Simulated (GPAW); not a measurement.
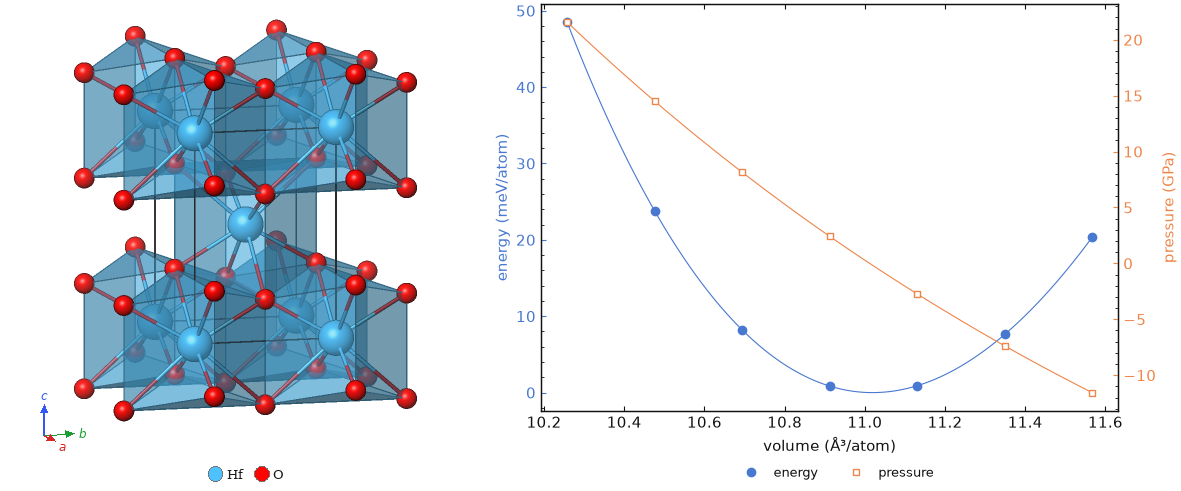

Plotted: energy and pressure against volume for HfO₂, space group P4_2/nmc (No. 137). The conventional cell is drawn beside the plot.

Structure:
```
CELL_PARAMETERS angstrom
3.55802 0.00000 0.00000
0.00000 3.55802 0.00000
0.00000 0.00000 5.17186
ATOMIC_POSITIONS crystal
Hf 0.00000 0.00000 0.00000
Hf 0.50000 0.50000 0.50000
O 0.00000 0.50000 0.19721
O 0.50000 0.00000 0.30279
O 0.50000 0.00000 0.80279
O 0.00000 0.50000 0.69721
```

How it was computed, with GPAW 26.7.0: PAW DFT in plane waves, on a grid or in atomic orbitals, no spin polarisation; energies at scaled volumes of the given cell, shape and fractions fixed, counted from the fit's minimum, third-order Birch-Murnaghan fit. Level: PBEsol.

```tsv
setting	value
k mesh	8×8×5
occupations	Fermi–Dirac
smearing width	0.05 eV
potentials	PAW data sets made by gpaw setup for the functional
wave cutoff	800 eV
program settings	basis pw
```

> How stiff is the solid, and where is its volume at rest?

A third-order Birch–Murnaghan fit gives V0 = 11.02 Å³/atom, B0 = 260 GPa and B′ = 4.3.

> How does the pressure vary with volume?

It falls from 21.58 GPa at volume 10.26 Å³/atom to −11.56 GPa at 11.57 Å³/atom, and changes sign near 11.01 Å³/atom.

Note: the atomic fractions, and in a volume scan the shape, are frozen while scaling, which makes layered, chain and framework solids too stiff.

The PBEsol equation of state behind this (6 atoms in its input) took 3.2 min on 4 MPI ranks of Arm Neoverse V2. The host was shared with other jobs, which can slow a run.
